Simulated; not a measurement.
# Geometry relaxation, with input and output: WN2 (part 1 of 4)

WN2 (slab, 15 atoms in the cell), computed with DFT PBE, scalar-relativistic, plane waves, PAW.

The structure derives from an entry of the Crystallography Open Database. The run did not end well. It belongs to a series of runs on one base structure; here: (1 0 1) slab, atoms relaxed.

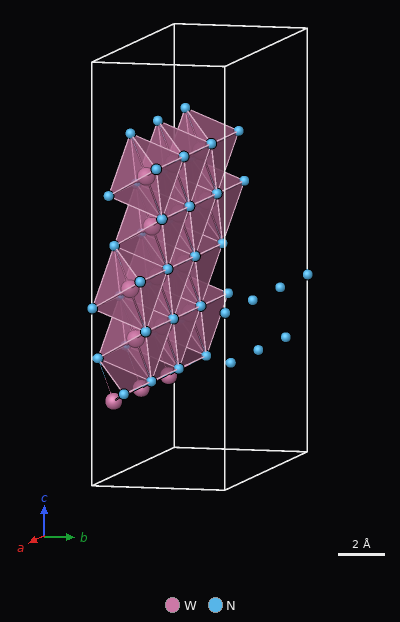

The starting structure (polyhedral view of the 3 × 1 repeat of the cell, with the vacuum cut short, seen slightly off an axis; polyhedra are completed across the faces of the cell). An atom can appear more than once, as a periodic image.

**What the run reported**

```csv
quantity,value
outcome,stopped at the time limit
hardware,"4 threads of Arm Neoverse V1, 24 GiB of memory available, shared host"
wall time,33 min (CPU time 2.2 h)
peak memory,1.6 GiB
```

**What went wrong**

The run was cut off by its time limit, so the output is incomplete. Warnings of the run: the k-point mesh lowers the symmetry that the run can use.

**The input**
```yaml
crystal:
  lattice:
    - [3.0178039311, 0.0, 0.0]
    - [-1.5089019656, 5.7837043346, 0.0]
    - [0.0, 0.0, 27.2137717314]
  atoms:
    - { symbol: W, position: [0.5340314055, 0.068062811, 0.2755957562] }
    - { symbol: "N", position: [0.134234318, 0.268468636, 0.3014876953] }
    - { symbol: "N", position: [0.4678598985, 0.9357197969, 0.3446439024] }
    - { symbol: W, position: [0.068062811, 0.136125622, 0.3705358416] }
    - { symbol: "N", position: [0.6682657235, 0.336531447, 0.3964277807] }
    - { symbol: "N", position: [0.001891304, 0.0037826079, 0.4395839878] }
    - { symbol: W, position: [0.6020942165, 0.204188433, 0.4654759269] }
    - { symbol: "N", position: [0.202297129, 0.404594258, 0.491367866] }
    - { symbol: "N", position: [0.5359227095, 0.0718454189, 0.5345240731] }
    - { symbol: W, position: [0.136125622, 0.272251244, 0.5604160122] }
    - { symbol: "N", position: [0.7363285345, 0.472657069, 0.5863079513] }
    - { symbol: "N", position: [0.069954115, 0.1399082299, 0.6294641584] }
    - { symbol: W, position: [0.6701570275, 0.3403140549, 0.6553560976] }
    - { symbol: "N", position: [0.27035994, 0.54071988, 0.6812480367] }
    - { symbol: "N", position: [0.6039855204, 0.2079710409, 0.7244042438] }
basis:
  ecutwfc: 420
kpoints:
  mp_grid: { grid: [12, 6, 1] }
hamiltonian:
  xc: pbe
scf:
  occupations: { method: gaussian, width: 0.05 }
output:
  forces: true
  eigenvalues: true
  write_density: true
  write_potential: true
  elf: true
  volumetric_format: npy
relax:
  adjacent_minimum: "off"
  f_tol: 0.02
  max_steps: 60
efield:
  axis: 3
  dipole_correction: true
  ramp_width: 0.04
```

Run as:
```bash
dft run input.yaml --threads 4 --pin off --max-ram 9216MiB --backend cpu --events-out ev --progress --plain --runs-dir out
```

**Log**
```
Warning: crystal.symmetry: narrowed to the stabiliser of the k-point mesh — unitary ops 2 → 1; excluded 1 operation that carries a point of the 12×6×1 mesh (shift [0, 0, 0]) off the mesh (the run samples exactly the mesh kpoints.mp_grid names, as under crystal.symmetry.detect: false, and its converged state has the mesh's symmetry, not the crystal's; ε∞, the Born charges and the force constants of a linear response (`dielectric:` by the response, `phonons.method: dfpt`) are averaged over those of the crystal's operations that the state keeps within a tolerance, where `mesh_tensors`, `unaveraged_element` or `gamma_mean_max_change_ev_ang2` stands beside them; a row that `dielectric.field_direction` solves alone is averaged likewise, with nothing beside; a Γ-centred mesh of equal divisions is mapped onto itself by every operation and keeps the whole group, as does a half-shifted one under kpoints.further_shifts: images)
Engine: dft, aarch64-unknown-linux-gnu
Pseudopotentials: kind: paw
Pseudopotential: W, paw, valence charge 14, recommended cutoff 420 eV (normal), W.paw
Pseudopotential: N, paw, valence charge 5, recommended cutoff 420 eV (normal), N.paw
Functional definition: PBE
  parameter kappa = 0.804
  parameter beta = 0.06672455060314922
  exchange = pbe_x(kappa = kappa, mu = beta*pi^2/3)
  correlation = pbe_c(beta = beta)
Crystal: 15 atoms, lattice volume = 474.992 Å³
Basis set: ecut = 420 eV, 9165 PW (Γ), exchange–correlation on 48×80×384 points (8 copies of the dense FFT grid, shifted against one another)
Bands: 75, of which v1, the nominal top of the filled ones, is band 60 counted from 1 (59 counted from 0)
Symmetry: 1 space group operations
k-points: 38 of 72 (time reversal used)
Non-local potential: W, projectors of the file, l = 0: 3, l = 1: 2, l = 2: 2, l = 3: 1
Non-local potential: N, projectors of the file, l = 0: 2, l = 1: 2, l = 2: 1
PAW form: soft (Blöchl's): semilocal exchange-correlation on the pseudo side does not see the compensation charge
PAW one-centre angular grid: W, 590 points (default); XC on 64 Gauss nodes
PAW one-centre angular grid: N, 110 points (default); XC on 64 Gauss nodes
Initial density: superposition of atomic densities (neutral atoms: chi_scale 0, normalization atom), corrected by the library's trained network
Initial wavefunctions: pseudopotential atomic-orbital guess
Functional: x = pbe(κ = 0.804, μ = 0.2195149727645171), c = pbe(β = 0.06672455060314922)
SCF iter   1: F=—  HF=-55753.394228 eV  |F-HF|=—  |Δ(HF+E_count)|=         —  Δρ=1.45e-2  dr2=1.54e1  ethr=1.77e-3  p=-0.384 e·Å  D=-1.46e-1 V/Å  ΔV_dip=3.98 eV  dr2_dipole=1.00e1  V_vac-E_F(+/−)=7.91/3.94 eV  ⟨swp⟩=7.7  Hψ=13718  notcnv=0  defer=35
efield: sawtooth ramp at fractional position 0.9800 (placed from the atoms, in the widest stretch of the axis that holds none; the zero of the levels goes with the place), width 0.0400; the density the first Hamiltonian is built on has a dipole p = -0.384 e·Å; the dipole correction subtracts the counter field D = -1.46e-1 V/Å, which shifts the + side's vacuum level by +3.98 eV against the − side's; the planar-averaged density in the ramp window peaks in size at 4.4e-5 e/Å³
preconditioner: auto → LDOS  [metal: Δε(μ)=0.012 eV  Ē_g=7.801 eV  σ=0.050 eV  W_gap=0.13  n_scr=64 (ndim 8)  ℏωp=15.2 eV  f_vac=0.549  D(μ)=11.55/eV (n_scr^D=48)  β→1.0]
SCF iter   2: F=—  HF=-55753.223559 eV  |F-HF|=—  |Δ(HF+E_count)|=   1.71e-1  Δρ=9.16e-3  dr2=2.21e0  ethr=1.77e-3  p=-0.365 e·Å  D=-1.39e-1 V/Å  ΔV_dip=3.78 eV  dr2_dipole=1.36e0  V_vac-E_F(+/−)=7.94/4.16 eV  ⟨swp⟩=2.0  Hψ=3538  notcnv=0  defer=272
SCF iter   3: F=—  HF=-55753.184293 eV  |F-HF|=—  |Δ(HF+E_count)|=   3.93e-2  Δρ=3.06e-3  dr2=3.54e-1  ethr=1.77e-3  p=-0.357 e·Å  D=-1.36e-1 V/Å  ΔV_dip=3.70 eV  dr2_dipole=2.17e-1  V_vac-E_F(+/−)=8.00/4.30 eV  ⟨swp⟩=2.0  Hψ=2772  notcnv=0  defer=272
SCF iter   4: F=—  HF=-55753.184129 eV  |F-HF|=—  |Δ(HF+E_count)|=   1.64e-4  Δρ=1.38e-3  dr2=4.88e-2  ethr=2.95e-4  p=-0.356 e·Å  D=-1.36e-1 V/Å  ΔV_dip=3.69 eV  dr2_dipole=1.73e-2  V_vac-E_F(+/−)=7.99/4.30 eV  ⟨swp⟩=2.0  Hψ=2843  notcnv=0  defer=295
SCF iter   5: F=—  HF=-55753.183691 eV  |F-HF|=—  |Δ(HF+E_count)|=   4.37e-4  Δρ=6.73e-4  dr2=1.22e-2  ethr=4.07e-5  p=-0.353 e·Å  D=-1.35e-1 V/Å  ΔV_dip=3.66 eV  dr2_dipole=2.54e-3  V_vac-E_F(+/−)=7.99/4.33 eV  ⟨swp⟩=1.2  Hψ=2689  notcnv=0  defer=295
SCF iter   6: F=—  HF=-55753.183739 eV  |F-HF|=—  |Δ(HF+E_count)|=   4.71e-5  Δρ=4.44e-4  dr2=3.03e-3  ethr=1.02e-5  p=-0.354 e·Å  D=-1.35e-1 V/Å  ΔV_dip=3.67 eV  dr2_dipole=5.41e-5  V_vac-E_F(+/−)=7.99/4.33 eV  ⟨swp⟩=1.6  Hψ=2903  notcnv=0  defer=293
SCF iter   7: F=—  HF=-55753.183752 eV  |F-HF|=—  |Δ(HF+E_count)|=   1.34e-5  Δρ=2.31e-4  dr2=1.56e-3  ethr=2.52e-6  p=-0.352 e·Å  D=-1.34e-1 V/Å  ΔV_dip=3.65 eV  dr2_dipole=7.66e-4  V_vac-E_F(+/−)=7.99/4.34 eV  ⟨swp⟩=1.5  Hψ=2926  notcnv=0  defer=293
SCF iter   8: F=—  HF=-55753.183772 eV  |F-HF|=—  |Δ(HF+E_count)|=   1.96e-5  Δρ=1.15e-4  dr2=3.71e-4  ethr=1.30e-6  p=-0.352 e·Å  D=-1.34e-1 V/Å  ΔV_dip=3.65 eV  dr2_dipole=9.49e-5  V_vac-E_F(+/−)=7.99/4.34 eV  ⟨swp⟩=1.1  Hψ=2561  notcnv=0  defer=293
SCF iter   9: F=—  HF=-55753.183774 eV  |F-HF|=—  |Δ(HF+E_count)|=   2.08e-6  Δρ=6.05e-5  dr2=4.52e-5  ethr=3.09e-7  p=-0.352 e·Å  D=-1.34e-1 V/Å  ΔV_dip=3.65 eV  dr2_dipole=3.73e-6  V_vac-E_F(+/−)=7.99/4.34 eV  ⟨swp⟩=1.6  Hψ=2731  notcnv=0  defer=293
SCF iter  10: F=-55753.183767 eV  HF=-55753.183775 eV  |F-HF|=7.31e-6  |Δ(HF+E_count)|=   1.17e-6  Δρ=3.02e-5  dr2=9.23e-6  ethr=8.33e-9  p=-0.352 e·Å  D=-1.34e-1 V/Å  ΔV_dip=3.65 eV  dr2_dipole=2.51e-6  V_vac-E_F(+/−)=7.99/4.34 eV  ⟨swp⟩=22.1  Hψ=32815  notcnv=0
SCF 1 converged in 10 iterations: F = -55753.183767 eV  dr2 = 9.23e-6
  Residual-converged pass: ⟨swp⟩=1.0  Hψ=3002  notcnv=0  max |occ|·‖R‖ = 7.1e-9 eV (tolerance 1.0e-8 eV)  dr2=9.23e-6  dr2_onsite=1.30e-7  max |Δocc| = 2.5e-10
  greatest PAW one-centre occupation: 1.000 electrons in one spin orbital (limit 2), on the W atom at site 12 (counted from 0), in its partial waves of l = 0
relax step   1: F+E_penalty+E_count = -55753.18376745 eV  Δ(F+E_penalty+E_count) = +0.000e0 eV  max|allowed force component| = 4.580e0 eV/Å  Δτ_max = 0.0000 Å  (10 SCF iters, dr2 threshold 1.00e-5 eV, accepted)
Initial density: handed on by an earlier stage of this run
Initial wavefunctions: those handed on with the density
SCF iter   1: F=—  HF=-55754.866950 eV  |F-HF|=—  |Δ(HF+E_count)|=         —  Δρ=1.93e-2  dr2=7.70e0  ethr=3.10e-3  p=-0.352 e·Å  D=-1.34e-1 V/Å  ΔV_dip=3.65 eV  dr2_dipole=4.86e0  V_vac-E_F(+/−)=8.00/4.35 eV  ⟨swp⟩=5.4  Hψ=7208  notcnv=0  defer=103
efield: sawtooth ramp at fractional position 0.9800 (handed on by an earlier solve), width 0.0400; the density the first Hamiltonian is built on has a dipole p = -0.352 e·Å; the dipole correction subtracts the counter field D = -1.34e-1 V/Å, which shifts the + side's vacuum level by +3.65 eV against the − side's; the planar-averaged density in the ramp window peaks in size at 3.3e-6 e/Å³
preconditioner: auto → LDOS  [metal: Δε(μ)=0.029 eV  Ē_g=8.126 eV  σ=0.050 eV  W_gap=0.32  n_scr=64 (ndim 8)  ℏωp=15.2 eV  f_vac=0.553  D(μ)=5.47/eV (n_scr^D=30)  β→1.0]
SCF iter   2: F=—  HF=-55755.508270 eV  |F-HF|=—  |Δ(HF+E_count)|=   6.41e-1  Δρ=3.90e-2  dr2=6.36e1  ethr=3.10e-3  p=-0.422 e·Å  D=-1.61e-1 V/Å  ΔV_dip=4.37 eV  dr2_dipole=4.30e1  V_vac-E_F(+/−)=8.37/4.00 eV  ⟨swp⟩=3.0  Hψ=4751  notcnv=0  defer=337  recentre
SCF iter   3: F=—  HF=-55754.693549 eV  |F-HF|=—  |Δ(HF+E_count)|=   8.15e-1  Δρ=1.06e-2  dr2=2.71e0  ethr=3.10e-3  p=-0.357 e·Å  D=-1.36e-1 V/Å  ΔV_dip=3.70 eV  dr2_dipole=1.68e0  V_vac-E_F(+/−)=8.02/4.33 eV  ⟨swp⟩=2.8  Hψ=3926  notcnv=0  defer=328
SCF iter   4: F=—  HF=-55754.651973 eV  |F-HF|=—  |Δ(HF+E_count)|=   4.16e-2  Δρ=4.12e-3  dr2=6.08e-1  ethr=2.26e-3  p=-0.347 e·Å  D=-1.32e-1 V/Å  ΔV_dip=3.60 eV  dr2_dipole=2.07e-1  V_vac-E_F(+/−)=7.96/4.36 eV  ⟨swp⟩=1.7  Hψ=3335  notcnv=0  defer=300
SCF iter   5: F=—  HF=-55754.639719 eV  |F-HF|=—  |Δ(HF+E_count)|=   1.23e-2  Δρ=2.33e-3  dr2=2.59e-1  ethr=5.07e-4  p=-0.350 e·Å  D=-1.33e-1 V/Å  ΔV_dip=3.63 eV  dr2_dipole=1.47e-1  V_vac-E_F(+/−)=7.97/4.34 eV  ⟨swp⟩=2.0  Hψ=3248  notcnv=0  defer=348
SCF iter   6: F=—  HF=-55754.636472 eV  |F-HF|=—  |Δ(HF+E_count)|=   3.25e-3  Δρ=1.36e-3  dr2=3.51e-2  ethr=2.16e-4  p=-0.349 e·Å  D=-1.33e-1 V/Å  ΔV_dip=3.62 eV  dr2_dipole=7.41e-3  V_vac-E_F(+/−)=7.95/4.33 eV  ⟨swp⟩=1.7  Hψ=3170  notcnv=0  defer=348
SCF iter   7: F=—  HF=-55754.636050 eV  |F-HF|=—  |Δ(HF+E_count)|=   4.22e-4  Δρ=8.61e-4  dr2=7.85e-3  ethr=2.92e-5  p=-0.348 e·Å  D=-1.33e-1 V/Å  ΔV_dip=3.61 eV  dr2_dipole=1.51e-3  V_vac-E_F(+/−)=7.94/4.33 eV  ⟨swp⟩=1.6  Hψ=3325  notcnv=0  defer=348
SCF iter   8: F=—  HF=-55754.636717 eV  |F-HF|=—  |Δ(HF+E_count)|=   6.67e-4  Δρ=5.18e-4  dr2=2.70e-3  ethr=6.54e-6  p=-0.348 e·Å  D=-1.33e-1 V/Å  ΔV_dip=3.61 eV  dr2_dipole=2.64e-4  V_vac-E_F(+/−)=7.94/4.33 eV  ⟨swp⟩=2.0  Hψ=3078  notcnv=0  defer=348
SCF iter   9: F=—  HF=-55754.636666 eV  |F-HF|=—  |Δ(HF+E_count)|=   5.09e-5  Δρ=3.74e-4  dr2=1.44e-3  ethr=2.25e-6  p=-0.348 e·Å  D=-1.33e-1 V/Å  ΔV_dip=3.61 eV  dr2_dipole=3.01e-4  V_vac-E_F(+/−)=7.94/4.32 eV  ⟨swp⟩=1.9  Hψ=2858  notcnv=0  defer=348
SCF iter  10: F=—  HF=-55754.636581 eV  |F-HF|=—  |Δ(HF+E_count)|=   8.46e-5  Δρ=1.94e-4  dr2=1.18e-3  ethr=1.20e-6  p=-0.349 e·Å  D=-1.33e-1 V/Å  ΔV_dip=3.62 eV  dr2_dipole=8.26e-4  V_vac-E_F(+/−)=7.94/4.32 eV  ⟨swp⟩=2.0  Hψ=3325  notcnv=0  defer=348
SCF iter  11: F=—  HF=-55754.636574 eV  |F-HF|=—  |Δ(HF+E_count)|=   7.62e-6  Δρ=1.11e-4  dr2=1.05e-4  ethr=9.81e-7  p=-0.350 e·Å  D=-1.33e-1 V/Å  ΔV_dip=3.63 eV  dr2_dipole=5.70e-6  V_vac-E_F(+/−)=7.95/4.32 eV  ⟨swp⟩=1.1  Hψ=2507  notcnv=0  defer=348
SCF iter  12: F=-55754.636563 eV  HF=-55754.636587 eV  |F-HF|=2.39e-5  |Δ(HF+E_count)|=   1.32e-5  Δρ=5.23e-5  dr2=3.56e-5  ethr=8.33e-8  p=-0.350 e·Å  D=-1.33e-1 V/Å  ΔV_dip=3.63 eV  dr2_dipole=7.47e-7  V_vac-E_F(+/−)=7.95/4.32 eV  ⟨swp⟩=22.0  Hψ=33070  notcnv=0
SCF 2 converged in 12 iterations: F = -55754.636563 eV  dr2 = 3.56e-5
  greatest PAW one-centre occupation: 1.000 electrons in one spin orbital (limit 2), on the W atom at site 9 (counted from 0), in its partial waves of l = 0
relax step   2: F+E_penalty+E_count = -55754.63656285 eV  Δ(F+E_penalty+E_count) = -1.453e0 eV  max|allowed force component| = 3.531e0 eV/Å  Δτ_max = 0.1974 Å  (12 SCF iters, dr2 threshold 1.00e-4 eV, accepted)
[... from here on the SCF iterations and repeated set-up lines of each step are left out, up to the last step ...]
SCF 3 converged in 9 iterations: F = -55755.648130 eV  dr2 = 3.39e-5
relax step   3: F+E_penalty+E_count = -55755.64813041 eV  Δ(F+E_penalty+E_count) = -1.012e0 eV  max|allowed force component| = 5.045e0 eV/Å  Δτ_max = 0.1915 Å  (9 SCF iters, dr2 threshold 1.00e-4 eV, accepted)
SCF 4 converged in 9 iterations: F = -55756.629564 eV  dr2 = 5.00e-5
relax step   4: F+E_penalty+E_count = -55756.62956410 eV  Δ(F+E_penalty+E_count) = -9.814e-1 eV  max|allowed force component| = 2.309e0 eV/Å  Δτ_max = 0.1948 Å  (9 SCF iters, dr2 threshold 1.00e-4 eV, accepted)
SCF 5 converged in 12 iterations: F = -55757.176092 eV  dr2 = 3.98e-5
relax step   5: F+E_penalty+E_count = -55757.17609207 eV  Δ(F+E_penalty+E_count) = -5.465e-1 eV  max|allowed force component| = 9.134e-1 eV/Å  Δτ_max = 0.1953 Å  (12 SCF iters, dr2 threshold 1.00e-4 eV, accepted)
SCF 6 converged in 16 iterations: F = -55757.478920 eV  dr2 = 6.37e-5
relax step   6: F+E_penalty+E_count = -55757.47891957 eV  Δ(F+E_penalty+E_count) = -3.028e-1 eV  max|allowed force component| = 9.346e-1 eV/Å  Δτ_max = 0.1949 Å  (16 SCF iters, dr2 threshold 1.00e-4 eV, accepted)
SCF 7 converged in 14 iterations: F = -55757.707759 eV  dr2 = 2.78e-5
relax step   7: F+E_penalty+E_count = -55757.70775891 eV  Δ(F+E_penalty+E_count) = -2.288e-1 eV  max|allowed force component| = 5.045e-1 eV/Å  Δτ_max = 0.1957 Å  (14 SCF iters, dr2 threshold 1.00e-4 eV, accepted)
SCF 8 converged in 13 iterations: F = -55757.858031 eV  dr2 = 6.01e-5
relax step   8: F+E_penalty+E_count = -55757.85803093 eV  Δ(F+E_penalty+E_count) = -1.503e-1 eV  max|allowed force component| = 3.588e-1 eV/Å  Δτ_max = 0.1981 Å  (13 SCF iters, dr2 threshold 7.42e-5 eV, accepted)
SCF 9 converged in 11 iterations: F = -55757.948283 eV  dr2 = 2.98e-5
relax step   9: F+E_penalty+E_count = -55757.94828340 eV  Δ(F+E_penalty+E_count) = -9.025e-2 eV  max|allowed force component| = 3.401e-1 eV/Å  Δτ_max = 0.1968 Å  (11 SCF iters, dr2 threshold 3.75e-5 eV, accepted)
SCF 10 converged in 12 iterations: F = -55758.019589 eV  dr2 = 5.15e-5
relax step  10: F+E_penalty+E_count = -55758.01958898 eV  Δ(F+E_penalty+E_count) = -7.131e-2 eV  max|allowed force component| = 2.747e-1 eV/Å  Δτ_max = 0.1943 Å  (12 SCF iters, dr2 threshold 5.85e-5 eV, accepted)
SCF 11 converged in 13 iterations: F = -55758.085337 eV  dr2 = 1.81e-5
relax step  11: F+E_penalty+E_count = -55758.08533748 eV  Δ(F+E_penalty+E_count) = -6.575e-2 eV  max|allowed force component| = 2.648e-1 eV/Å  Δτ_max = 0.2000 Å  (13 SCF iters, dr2 threshold 4.93e-5 eV, accepted)
SCF 12 converged in 12 iterations: F = -55758.140989 eV  dr2 = 2.49e-5
relax step  12: F+E_penalty+E_count = -55758.14098931 eV  Δ(F+E_penalty+E_count) = -5.565e-2 eV  max|allowed force component| = 1.735e-1 eV/Å  Δτ_max = 0.1947 Å  (12 SCF iters, dr2 threshold 4.58e-5 eV, accepted)
SCF 13 converged in 13 iterations: F = -55758.188776 eV  dr2 = 8.27e-6
relax step  13: F+E_penalty+E_count = -55758.18877564 eV  Δ(F+E_penalty+E_count) = -4.779e-2 eV  max|allowed force component| = 2.590e-1 eV/Å  Δτ_max = 0.1950 Å  (13 SCF iters, dr2 threshold 1.29e-5 eV, accepted)
SCF 14 converged in 13 iterations: F = -55758.232240 eV  dr2 = 5.88e-6
relax step  14: F+E_penalty+E_count = -55758.23223975 eV  Δ(F+E_penalty+E_count) = -4.346e-2 eV  max|allowed force component| = 3.038e-1 eV/Å  Δτ_max = 0.1955 Å  (13 SCF iters, dr2 threshold 2.88e-5 eV, accepted)
SCF 15 converged in 12 iterations: F = -55758.272505 eV  dr2 = 2.59e-5
relax step  15: F+E_penalty+E_count = -55758.27250530 eV  Δ(F+E_penalty+E_count) = -4.027e-2 eV  max|allowed force component| = 2.604e-1 eV/Å  Δτ_max = 0.1962 Å  (12 SCF iters, dr2 threshold 9.23e-5 eV, accepted)
SCF 16 converged in 13 iterations: F = -55758.313405 eV  dr2 = 7.97e-6
relax step  16: F+E_penalty+E_count = -55758.31340544 eV  Δ(F+E_penalty+E_count) = -4.090e-2 eV  max|allowed force component| = 3.755e-1 eV/Å  Δτ_max = 0.1974 Å  (13 SCF iters, dr2 threshold 4.98e-5 eV, accepted)
SCF 17 converged in 13 iterations: F = -55758.352244 eV  dr2 = 1.62e-5
relax step  17: F+E_penalty+E_count = -55758.35224400 eV  Δ(F+E_penalty+E_count) = -3.884e-2 eV  max|allowed force component| = 3.625e-1 eV/Å  Δτ_max = 0.1981 Å  (13 SCF iters, dr2 threshold 1.00e-4 eV, accepted)
SCF 18 converged in 13 iterations: F = -55758.392186 eV  dr2 = 9.60e-6
```
